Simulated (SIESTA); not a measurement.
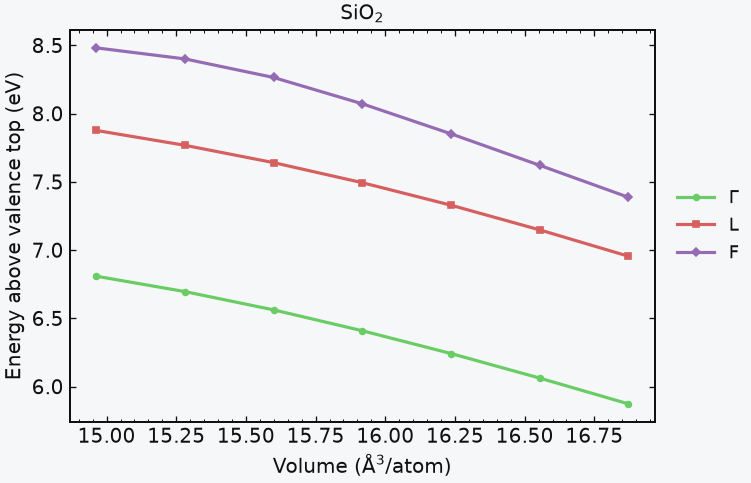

Lowest conduction level at each named k point, counted from the valence-band top at Γ. In reduced coordinates of the cell that was run, L is (0.5, 0, 0) and F is (0.5, −0.5, 0).

System: SiO₂, space group R32 (No. 155), 9 atoms in the primitive cell. The cell is scaled at fixed shape and fractional positions. At 15.92 Å³/atom, a = 7.951 Å, c = 7.850 Å (hexagonal axes). Method: LDA, PseudoDojo 0.4 standard (LDA files), DZP (energy shift 0.003 Ry) basis, no spin polarisation, no spin-orbit coupling, 4×4×4 k mesh, Fermi-Dirac smearing of 0.05 eV (SIESTA).

Question: How does each level move from 14.96 Å³/atom to 16.87 Å³/atom?

Answer: Γ falls by 0.94 eV, L falls by 0.92 eV and F falls by 1.09 eV.

Question: Which of these conduction levels is lowest, and does that change?

Answer: The lowest is the one at Γ, over the whole range, so among these points the gap stays direct.

Question: What are the deformation potentials dE/d ln V?

Answer: Straight lines against ln V have slopes of −7.8 eV at Γ, −7.7 eV at L and −9.4 eV at F. The points bend away from straight lines by up to 0.10 eV, so these are means over the range.

The values:
```
       volume  Γ (eV)  L (eV)  F (eV)
14.96 Å³/atom    6.81    7.88    8.48
15.28 Å³/atom    6.70    7.77    8.40
15.60 Å³/atom    6.56    7.64    8.27
15.92 Å³/atom    6.41    7.49    8.07
16.24 Å³/atom    6.24    7.33    7.85
16.55 Å³/atom    6.06    7.15    7.62
16.87 Å³/atom    5.87    6.96    7.39
```

The basis of atomic orbitals isn't converged, which shifts gaps and empty levels. LDA, GGA and most meta-GGA functionals understate gaps. The usual form of SiO2 is α-quartz. 14.96 Å³/atom: forces of over 1 eV/Å show positions far from the minimum, so gaps and moduli don't describe the material at rest. Z is left out: the lowest level there has a kink along the series, as when two levels cross.

Timing: 7 timed runs behind this (LDA single point; inputs of 9 atoms) took 81 to 91 s of wall time each (median 86 s), on one thread of Arm Neoverse V1. Launch command of the longest: `siesta SiO2.fdf > SiO2.out 2>&1`. The hosts were shared with other jobs.
